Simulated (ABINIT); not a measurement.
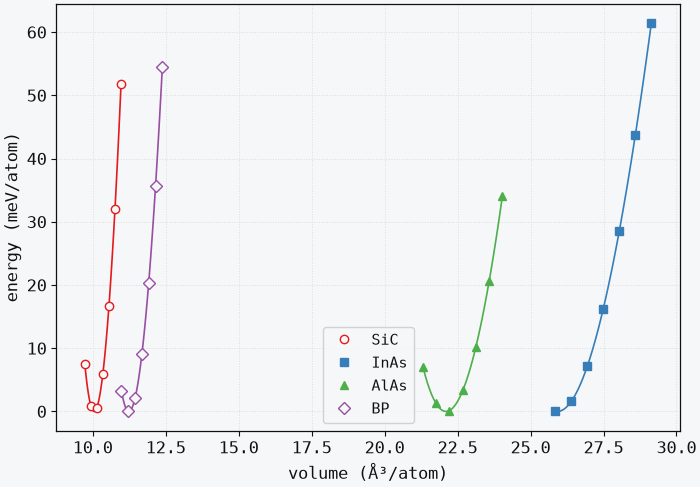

Plotted: energy against volume, with one curve for each compound, for AlAs, BP, InAs and SiC (all in space group F-43m (No. 216)).

Calculation (ABINIT 10.8.3): plane-wave DFT, no spin polarisation; energies at scaled volumes of the given cell, shape and fractions fixed, counted from the fit's minimum, third-order Birch-Murnaghan fit. Level: LDA.

occupations Fermi–Dirac; smearing width 0.05 eV; potentials HGH LDA.

Settings that differ: SiC: wave cutoff 1090 eV, k mesh 10×10×10; InAs: wave cutoff 490 eV, k mesh 8×8×8; AlAs: wave cutoff 490 eV, k mesh 8×8×8; BP: wave cutoff 707 eV, k mesh 10×10×10.

**Order the curves by fitted equilibrium volume, smallest first.**

SiC 10.046, BP 11.236, AlAs 22.104, InAs 25.918 Å³/atom.

**Order the curves by fitted bulk modulus, smallest first.**

InAs 60.5, AlAs 74.8, BP 174.5, SiC 225.1 GPa.

Note: the fit and the printed pressures may not fully agree, or the minimum may lie near the end of the range (InAs); pressures at fixed basis lie under the slope of the energies; the cutoff is too low for a sound stress, which is left out (SiC, BP).

Time and hardware: 4 timed runs behind this (LDA equation of state; inputs of 2 atoms) took 21 to 52 s of wall time each, on one thread of AMD EPYC 9R45 (Zen 5) or Arm Neoverse V1. Launch command: `abinit run.abi > log 2>&1`. The hosts were shared, so the times are rough.
